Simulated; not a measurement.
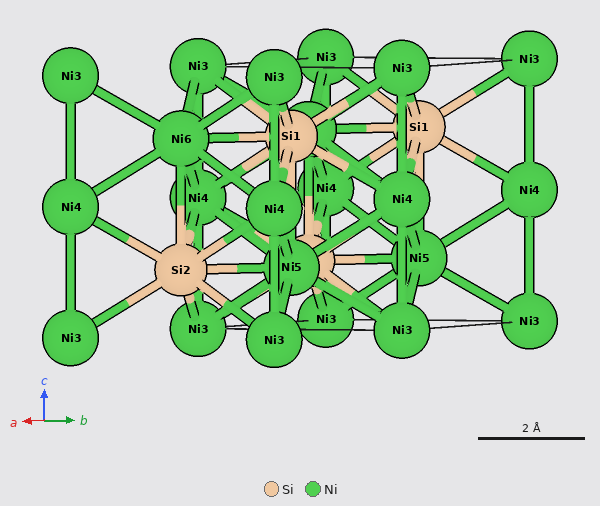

Fig. 1: The structure (ball-and-stick view of the cell of the calculation, repeated 2 × 1 × 1, seen at an oblique angle; atoms are numbered from 1 in the order of the input). Near neighbours in the crystal (not all of them lie inside the picture): Si has 11 Ni at 2.26 to 2.58 Å; Ni has 8 Ni at 2.50 to 2.58 Å and 6 Si at 2.58 Å; Ni has 6 Ni at 2.58 Å and 5 Si at 2.26 to 2.50 Å.

## Two runs on Ni₂Si

System: Ni₂Si (P6₃/mmc, 6 atoms in the cell).
Method of the first run: DFT PBE, scalar-relativistic, plane waves, PAW, no spin polarisation.

The structure derives from an entry of the Crystallography Open Database. Text and figures count atoms from 1; the logs count them from 0 in places.

### Input file, the first run
```yaml
crystal:
  lattice:
    - [3.9119262937, 0.0, 0.0]
    - [-1.9559631469, 3.3878275481, 0.0]
    - [0.0, 0.0, 4.9914522299]
  atoms:
    - { symbol: Si, position: [0.3333333333, 0.6666666667, 0.75] }
    - { symbol: Si, position: [0.6666666667, 0.3333333333, 0.25] }
    - { symbol: Ni, position: [0.0, 0.0, 0.0] }
    - { symbol: Ni, position: [0.0, 0.0, 0.5] }
    - { symbol: Ni, position: [0.3333333333, 0.6666666667, 0.25] }
    - { symbol: Ni, position: [0.6666666667, 0.3333333333, 0.75] }
basis:
  ecutwfc: 420
kpoints:
  mp_grid: { grid: [12, 12, 8] }
  band_path:
    path:
      - [[0.0, 0.0, 0.0], [0.5, 0.0, 0.0], [0.33333333, 0.33333333, 0.0], [0.0, 0.0, 0.0], [0.0, 0.0, 0.5], [0.5, 0.0, 0.5], [0.33333333, 0.33333333, 0.5], [0.0, 0.0, 0.5]]
      - [[0.5, 0.0, 0.5], [0.5, 0.0, 0.0]]
      - [[0.33333333, 0.33333333, 0.5], [0.33333333, 0.33333333, 0.0]]
    npoints: 14
hamiltonian:
  xc: pbe
scf:
  occupations: { method: gaussian, width: 0.1 }
  n_extra_bands: 15
output:
  forces: true
  stress: true
  eigenvalues: true
  populations: true
  dos: { projected: true, de: 0.02, nscf_kmesh: { grid: [18, 18, 12] } }
  bader: true
  write_density: true
  write_potential: true
  elf: true
  volumetric_format: npy
```

Launched with:
```bash
dft run input.yaml --threads 2 --pin off --max-ram 5120MiB --backend cpu --events-out ev --progress --plain --runs-dir out
```

Hardware: 2 threads of Arm Neoverse V1, 24 GiB of memory available, shared host.

### Output, shortened to warnings, some set-up lines, iterations and results (the first run)
```
Basis set: ecut = 420 eV, 1289 PW (Γ), exchange–correlation on 54×54×72 points (8 copies of the dense FFT grid, shifted against one another)
Symmetry: 24 space group operations
k-points: 95 of 1152
Initial density: superposition of atomic densities (neutral atoms: chi_scale 0, normalization atom), corrected by the library's trained network
[...]
SCF iter   1: F=—  HF=-24633.503159 eV  |F-HF|=—  |Δ(HF+E_count)|=         —  Δρ=1.01e-2  dr2=4.69e-2  ethr=1.77e-3  ⟨swp⟩=5.2  Hψ=19741  notcnv=0  defer=303
SCF iter   2: F=—  HF=-24633.500613 eV  |F-HF|=—  |Δ(HF+E_count)|=   2.55e-3  Δρ=3.73e-3  dr2=6.77e-3  ethr=5.87e-5  ⟨swp⟩=1.7  Hψ=6253  notcnv=0  defer=383
SCF iter   3: F=—  HF=-24633.500345 eV  |F-HF|=—  |Δ(HF+E_count)|=   2.68e-4  Δρ=8.85e-4  dr2=4.89e-4  ethr=8.47e-6  ⟨swp⟩=1.5  Hψ=4559  notcnv=0  defer=383
SCF iter   4: F=—  HF=-24633.500322 eV  |F-HF|=—  |Δ(HF+E_count)|=   2.31e-5  Δρ=2.57e-4  dr2=4.37e-5  ethr=6.12e-7  ⟨swp⟩=2.5  Hψ=7535  notcnv=0  defer=383
SCF iter   5: F=—  HF=-24633.500359 eV  |F-HF|=—  |Δ(HF+E_count)|=   3.74e-5  Δρ=1.75e-4  dr2=1.72e-5  ethr=5.47e-8  ⟨swp⟩=2.0  Hψ=6831  notcnv=0  defer=383
SCF iter   6: F=—  HF=-24633.500357 eV  |F-HF|=—  |Δ(HF+E_count)|=   2.55e-6  Δρ=4.33e-5  dr2=8.38e-7  ethr=2.16e-8  ⟨swp⟩=2.4  Hψ=6265  notcnv=0  defer=383
SCF iter   7: F=-24633.500357 eV  HF=-24633.500357 eV  |F-HF|=6.18e-9  |Δ(HF+E_count)|=   3.70e-8  Δρ=5.72e-6  dr2=1.29e-8  ethr=1.25e-10  ⟨swp⟩=13.3  Hψ=38317  notcnv=0
SCF 1 converged in 7 iterations: F = -24633.500357 eV  dr2 = 1.29e-8
NSCF: frozen V_eff on 129 k-points
NSCF: frozen V_eff on 259 k-points
SCF converged after 7 iterations
Free energy (F): -24633.500357 eV
Harris-Foulkes:  -24633.500357 eV  (|F-HF|=6.18e-9)
Internal energy: -24633.482072 eV  (E = F + TS)
E sigma→0 (E₀):  -24633.491214 eV
Entropy (-TS):   -0.018284 eV (-3.047 meV/atom)
Fermi energy:    16.994957 eV
--- Per-component energies (eV) ---
  E_band       = -1155.892751
  E_kinetic    = 1226.929063
  E_local      = -16004.022022  (includes V_loc(G=0)·N_el)
  E_nonlocal   = 2598.721122
  E_hartree    = 6842.085384
  E_xc         = -455.142705
  E_vxc        = -538.602631  (∫ρ·V_xc dr)
  E_paw        = -7553.378124  (= ΣΔE_a)
  E_vpaw       = -2123.092007  (= ΣTr[D̂ρ^β])
  E_aug_tail   = 0.002056  (compensation charges beyond the density's cutoff)
  E_ewald      = -11288.676845
  E_smearing   = -0.018284  (= −TS)
  E_closure    = 0.000000  (closes the sum)
  Σ components = -24633.500357   (vs F -24633.500357, Δ=0.00e0)
--- Forces (eV/Å), atoms counted from 1 ---
  atom   1  Si    -0.00000000     0.00000000    -0.00000000
  atom   2  Si     0.00000000    -0.00000000     0.00000000
  atom   3  Ni    -0.00000000     0.00000000    -0.00000000
  atom   4  Ni     0.00000000     0.00000000     0.00000000
  atom   5  Ni     0.00000000     0.00000000    -0.00000000
  atom   6  Ni    -0.00000000    -0.00000000     0.00000000
  max |Σ_I F_I| component: 1.39e-17 eV/Å
--- Stress (GPa, compression-positive) ---
       -0.000608       0.000000       0.000000
       -0.000000      -0.000608       0.000000
        0.000000       0.000000      -0.008095
  P = ⅓ Tr σ = -0.0031 GPa (-0.031 kbar)
--- Löwdin populations: 6 sites ---
  site symbol       q [e]
     0     Si      4.4431
     1     Si      4.4431
     2     Ni     17.5448
     3     Ni     17.5448
     4     Ni     17.5791
     5     Ni     17.5791
  spilling = 0.010828 (of n_electrons = 80.000000)
--- Bader charges: 6 sites ---
  site symbol  charge [e]  shift [e]
     0     Si      0.5035     0.0049
     1     Si      0.5035     0.0049
     2     Ni     -0.0234     0.0016
     3     Ni     -0.0234     0.0016
     4     Ni     -0.4800     0.0034
     5     Ni     -0.4801     0.0034
  estimated error of the sums over rays = 9.3e-4 e
```

The input of the second run differs as follows (lines with − go, lines with + come):
```diff
-  xc: pbe
+  xc: pbesol
```

How does the second run compare with the first run?

The total energies belong to different methods, so their difference says nothing on which is more stable or more accurate. The pressure goes from 0.00 to −7.76 GPa. The functional changes from PBE to PBEsol. Along LDA, PBEsol, PBE and RPBE the binding weakens and the preferred volume grows, so the same cell is under more pressure with the later ones. The number of SCF iterations is the same.

### Output, shortened to warnings, some set-up lines, iterations and results (the second run)
```
Basis set: ecut = 420 eV, 1289 PW (Γ), exchange–correlation on 54×54×72 points (8 copies of the dense FFT grid, shifted against one another)
Symmetry: 24 space group operations
k-points: 95 of 1152
Initial density: superposition of atomic densities (neutral atoms: chi_scale 0, normalization atom), corrected by the library's trained network
[...]
SCF iter   1: F=—  HF=-24466.318208 eV  |F-HF|=—  |Δ(HF+E_count)|=         —  Δρ=1.95e-2  dr2=1.34e-1  ethr=1.77e-3  ⟨swp⟩=5.2  Hψ=19743  notcnv=0  defer=300
SCF iter   2: F=—  HF=-24466.296598 eV  |F-HF|=—  |Δ(HF+E_count)|=   2.16e-2  Δρ=5.44e-3  dr2=1.15e-2  ethr=1.67e-4  ⟨swp⟩=2.9  Hψ=10248  notcnv=0  defer=745
SCF iter   3: F=—  HF=-24466.295034 eV  |F-HF|=—  |Δ(HF+E_count)|=   1.56e-3  Δρ=1.42e-3  dr2=1.04e-3  ethr=1.43e-5  ⟨swp⟩=1.3  Hψ=4913  notcnv=0  defer=745
SCF iter   4: F=—  HF=-24466.294755 eV  |F-HF|=—  |Δ(HF+E_count)|=   2.78e-4  Δρ=3.61e-4  dr2=8.83e-5  ethr=1.30e-6  ⟨swp⟩=2.0  Hψ=6348  notcnv=0  defer=745
SCF iter   5: F=—  HF=-24466.294746 eV  |F-HF|=—  |Δ(HF+E_count)|=   9.65e-6  Δρ=7.28e-5  dr2=5.43e-6  ethr=1.10e-7  ⟨swp⟩=2.0  Hψ=5835  notcnv=0  defer=745
SCF iter   6: F=—  HF=-24466.294745 eV  |F-HF|=—  |Δ(HF+E_count)|=   1.18e-6  Δρ=4.21e-5  dr2=7.76e-7  ethr=6.79e-9  ⟨swp⟩=2.0  Hψ=6825  notcnv=0  defer=745
SCF iter   7: F=-24466.294745 eV  HF=-24466.294745 eV  |F-HF|=3.74e-8  |Δ(HF+E_count)|=   7.79e-8  Δρ=9.94e-6  dr2=3.85e-8  ethr=1.25e-10  ⟨swp⟩=12.3  Hψ=39363  notcnv=0
SCF 1 converged in 7 iterations: F = -24466.294745 eV  dr2 = 3.85e-8
NSCF: frozen V_eff on 129 k-points
NSCF: frozen V_eff on 259 k-points
SCF converged after 7 iterations
Free energy (F): -24466.294745 eV
Harris-Foulkes:  -24466.294745 eV  (|F-HF|=3.74e-8)
Internal energy: -24466.276475 eV  (E = F + TS)
E sigma→0 (E₀):  -24466.285610 eV
Entropy (-TS):   -0.018270 eV (-3.045 meV/atom)
Fermi energy:    16.852024 eV
--- Per-component energies (eV) ---
  E_band       = -1161.318741
  E_kinetic    = 1227.882479
  E_local      = -16001.478147  (includes V_loc(G=0)·N_el)
  E_nonlocal   = 2602.355886
  E_hartree    = 6831.730401
  E_xc         = -452.865683
  E_vxc        = -538.485195  (∫ρ·V_xc dr)
  E_paw        = -7386.078801  (= ΣΔE_a)
  E_vpaw       = -2115.070408  (= ΣTr[D̂ρ^β])
  E_aug_tail   = 0.001958  (compensation charges beyond the density's cutoff)
  E_ewald      = -11288.676845
  E_core_change = 0.852277  (= ΣΔE_core)
  E_smearing   = -0.018270  (= −TS)
  E_closure    = -0.000000  (closes the sum)
  Σ components = -24466.294745   (vs F -24466.294745, Δ=0.00e0)
--- Forces (eV/Å), atoms counted from 1 ---
  atom   1  Si     0.00000000     0.00000000    -0.00000000
  atom   2  Si    -0.00000000    -0.00000000     0.00000000
  atom   3  Ni     0.00000000    -0.00000000     0.00000000
  atom   4  Ni     0.00000000     0.00000000     0.00000000
  atom   5  Ni     0.00000000     0.00000000    -0.00000000
  atom   6  Ni    -0.00000000    -0.00000000     0.00000000
  max |Σ_I F_I| component: 4.63e-18 eV/Å
--- Stress (GPa, compression-positive) ---
       -7.858735      -0.000000       0.000000
       -0.000000      -7.858735       0.000000
        0.000000       0.000000      -7.571449
  P = ⅓ Tr σ = -7.7630 GPa (-77.630 kbar)
--- Löwdin populations: 6 sites ---
  site symbol       q [e]
     0     Si      4.4312
     1     Si      4.4312
     2     Ni     17.5466
     3     Ni     17.5466
     4     Ni     17.5824
     5     Ni     17.5824
  spilling = 0.010994 (of n_electrons = 80.000000)
--- Bader charges: 6 sites ---
  site symbol  charge [e]  shift [e]
     0     Si      0.5645     0.0040
     1     Si      0.5645     0.0040
     2     Ni     -0.0504     0.0014
     3     Ni     -0.0504     0.0014
     4     Ni     -0.5140     0.0026
     5     Ni     -0.5140     0.0026
  estimated error of the sums over rays = 9.5e-4 e
```

### The two runs side by side

```tsv
quantity	the first run	the second run
outcome	converged	converged
free energy per atom (eV)	−4105.5834	−4077.7158
energy per atom, smearing taken to zero (eV)	−4105.5819	−4077.7143
gap on the mesh (eV)	0.00	0.00
pressure (GPa)	0.00	−7.76
largest force (eV/Å)	0.000	0.000
SCF iterations	7	7
irreducible k-points	95	95
plane waves at Γ	1289	1289
wall time (shared host)	68 s	69 s
```

For both runs: The run has no spin polarisation, so a magnetic state may lie lower. For the second run: The cell is under a tension of 7.8 GPa at this level, so it is not at its volume of zero pressure.
